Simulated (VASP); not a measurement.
## Energy of Ni along an even scaling of the cell

System: Ni (1 atom in the cell).
Method: Kohn-Sham DFT of a periodic cell, PBE, VASP PAW PBE potentials, recommended, spin-polarised (VASP 6.6.1).

The 7 runs differ only in the geometry, by an even scaling of the cell at fixed fractional positions. The structure derives from a Materials Project entry.

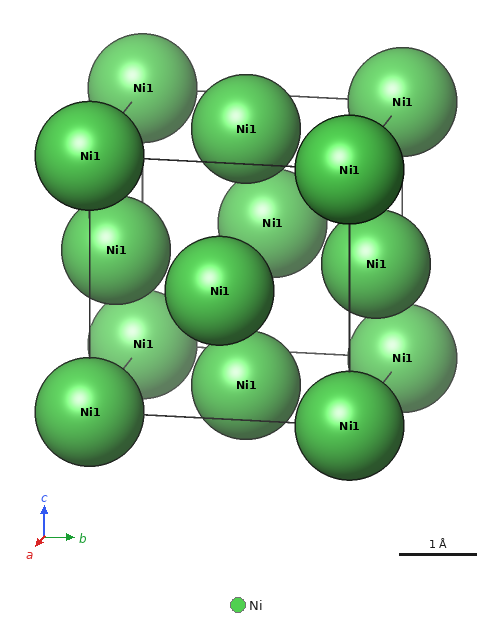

Figure 1. The structure of run 4 (spheres-only view of the cell 4 times as large as that of the calculation, set on its symmetry axes, seen slightly off an axis; atoms are numbered from 1 in the order of the input).

### INCAR of run 4
```
PREC = Accurate ; ENCUT = 520
EDIFF = 1E-7 ; ISMEAR = -1
SIGMA = 0.05 ; LREAL = F
LASPH = T ; NELM = 120
ALGO = Normal ; ISIF = 2
LWAVE = F ; LCHARG = F
ISPIN = 2 ; MAGMOM = 1
LORBIT = 11 ; LMAXMIX = 4
GGA = PE ; NBANDS = 15
```

### KPOINTS of run 4
```
Automatic mesh
0
Gamma
  13 13 13
```

### POSCAR of run 4
```
Ni
1.0
    0.0000000000      1.7375729330      1.7375729330
    1.7375729330      0.0000000000      1.7375729330
    1.7375729330      1.7375729330      0.0000000000
Ni
1
Direct
    0.0000000000      0.0000000000      0.0000000000
```

Command:
```bash
cat potpaw_PBE.64/Ni/POTCAR > POTCAR
mpirun -np 1 vasp_std > vasp.out
```

Lattice vectors (Å) and fractional positions of run 4:
```
   0.000000    1.737573    1.737573
   1.737573    0.000000    1.737573
   1.737573    1.737573    0.000000
Ni  0.000000  0.000000  0.000000
```

Run 2 has the same physical settings and fractional positions; its lattice vectors (Å) are:
```
   0.000000    1.714089    1.714089
   1.714089    0.000000    1.714089
   1.714089    1.714089    0.000000
```

### Results, with one run withheld

| run | volume per atom (Å³) | free energy per atom, from the lowest run given (meV) | pressure (GPa) |
| --- | --- | --- | --- |
| 1 | 9.862 | 71.59 | 24.74 |
| 2 | 10.072 | ? | ? |
| 3 | 10.282 | 22.90 | 12.89 |
| 4 | 10.492 | 9.33 | 7.91 |
| 5 | 10.702 | 1.91 | 3.47 |
| 6 | 10.912 | 0.00 | −0.48 |
| 7 | 11.122 | 2.99 | −4.01 |

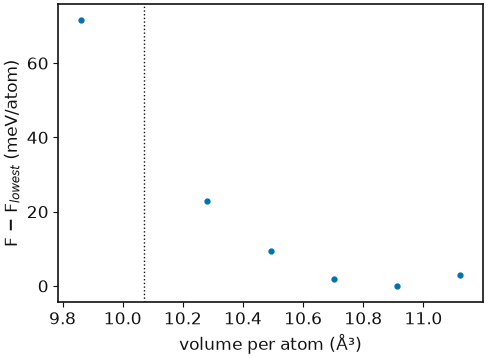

Figure 2. Free energy per atom of the runs given; the dotted line marks run 2.

Fit the runs given and predict run 2.

A cubic polynomial in V^(−2/3) (the Birch–Murnaghan form), fitted to the 6 runs given, misses them by under 0.01 meV per atom. With x = V^(−2/3) − 0.20791 Å⁻², it reads F = 6.76 + 3170.7 x + 3.7277e+05 x² + 7.7124e+05 x³ (meV per atom). At run 2 it gives 43.38 meV per atom, and the run itself gives 43.38. The slope of the fit gives a pressure −dF/dV of 18.46 GPa there, and the run prints 18.47 GPa. The fit has its minimum at 10.885 Å³ per atom, where V d²F/dV² gives 197 GPa: the bulk modulus at this level, since symmetry fixes the shape and the positions.

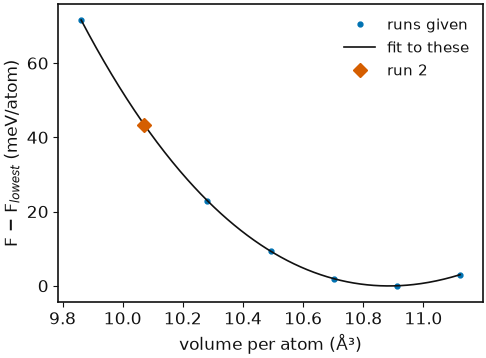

Figure 3. The fit and the withheld run.

### OSZICAR and lines of OUTCAR (run 2)
```
N       E                     dE             d eps       ncg     rms          rms(c)
DAV:   1     0.328223567884E+02    0.32822E+02   -0.41831E+03  5466   0.877E+02
DAV:   2    -0.511702129376E+01   -0.37939E+02   -0.35118E+02  5621   0.164E+02
DAV:   3    -0.643802203482E+01   -0.13210E+01   -0.13115E+01  6293   0.300E+01
DAV:   4    -0.644479706138E+01   -0.67750E-02   -0.67740E-02  6154   0.206E+00
DAV:   5    -0.644486089332E+01   -0.63832E-04   -0.63830E-04  6377   0.180E-01    0.107E+01
DAV:   6    -0.569812976401E+01    0.74673E+00   -0.11636E+01  7335   0.385E+01    0.529E+00
DAV:   7    -0.545728612229E+01    0.24084E+00   -0.17680E+00  6492   0.135E+01    0.221E+00
DAV:   8    -0.543894674150E+01    0.18339E-01   -0.25407E-02  6939   0.117E+00    0.965E-01
DAV:   9    -0.543698593215E+01    0.19608E-02   -0.14269E-03  8346   0.220E-01    0.248E-01
DAV:  10    -0.543663455783E+01    0.35137E-03   -0.21832E-04  8292   0.729E-02    0.433E-02
DAV:  11    -0.543661618145E+01    0.18376E-04   -0.27336E-05  7741   0.303E-02    0.312E-02
DAV:  12    -0.543661711274E+01   -0.93129E-06   -0.14737E-06  7039   0.823E-03    0.359E-03
DAV:  13    -0.543661719277E+01   -0.80030E-07   -0.55544E-08  5081   0.231E-03
   1 F= -.54366172E+01 E0= -.54306096E+01  d E =-.120153E-01  mag=     0.6206
[... from OUTCAR:]
  free energy    TOTEN  =        -5.43661719 eV
  energy without entropy =       -5.42460191  energy(sigma->0) =       -5.43060955
 E-fermi :  10.5152     XC(G=0): -13.7171     alpha+bet :-17.7828
  free  energy   TOTEN  =        -5.4366171928 eV
  energy  without entropy=       -5.4246019141  energy(sigma->0) =       -5.43060955
```

Wall times: PBE single point, 17 s; PBE equation of state (6 runs), 18 to 23 s each. They ran on one MPI rank of Intel Xeon Platinum 8488C (Sapphire Rapids). Each time covers all that its run computed. The hosts were shared, so the times are rough.
